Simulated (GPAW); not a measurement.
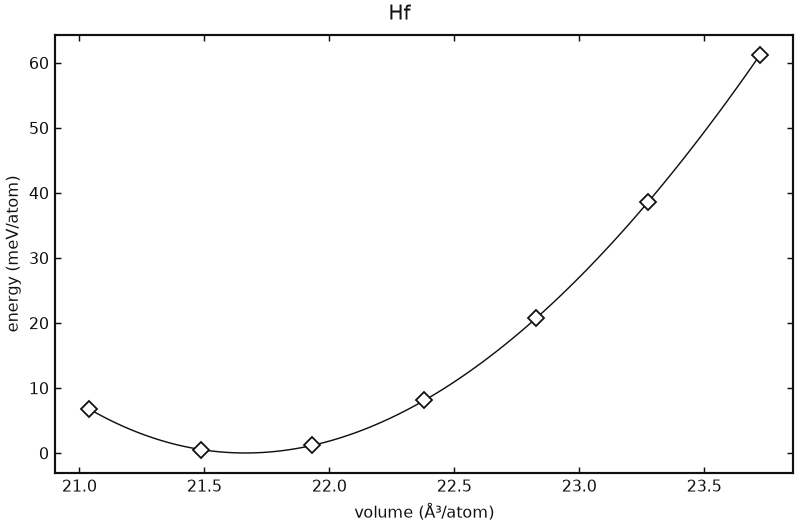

The picture above shows the energy against volume for Hf, space group P6_3/mmc (No. 194).

The given structure:
```cif
data_structure
_symmetry_space_group_name_H-M 'P 1'
_symmetry_Int_Tables_number 1
_cell_length_a 3.1967
_cell_length_b 3.1967
_cell_length_c 5.0578
_cell_angle_alpha 90.000
_cell_angle_beta 90.000
_cell_angle_gamma 120.000
_cell_volume 44.76
loop_
_atom_site_label
_atom_site_type_symbol
_atom_site_fract_x
_atom_site_fract_y
_atom_site_fract_z
_atom_site_occupancy
Hf1 Hf 0.66667 0.33333 0.75000 1
Hf2 Hf 0.33333 0.66667 0.25000 1
```

Method: PAW DFT in plane waves, on a grid or in atomic orbitals, no spin polarisation; energies at scaled volumes of the given cell, shape and fractions fixed, counted from the fit's minimum, third-order Birch-Murnaghan fit (GPAW 26.7.0). Level: PBEsol.

k mesh 10×10×5; occupations Fermi–Dirac; smearing width 0.05 eV; potentials PAW data sets made by gpaw setup for the functional; wave cutoff 600 eV; program settings basis pw.

From this curve and the settings, what does the calculation give for the pressure at the same points?

The pressure falls from 3.54 GPa at volume 21.04 Å³/atom to −8.89 GPa at 23.72 Å³/atom, and changes sign near 21.67 Å³/atom.

| volume (Å³/atom) | pressure (GPa) |
| --- | --- |
| 21.04 | 3.54 |
| 21.49 | 0.97 |
| 21.93 | −1.39 |
| 22.38 | −3.53 |
| 22.83 | −5.49 |
| 23.28 | −7.27 |
| 23.72 | −8.89 |

Keep in mind: the atomic fractions, and in a volume scan the shape, are frozen while scaling, which makes layered, chain and framework solids too stiff.

Time and hardware: the PBEsol equation of state behind this (2 atoms in its input) took 3.1 min on one thread of Arm Neoverse V2. The host was shared with other jobs.
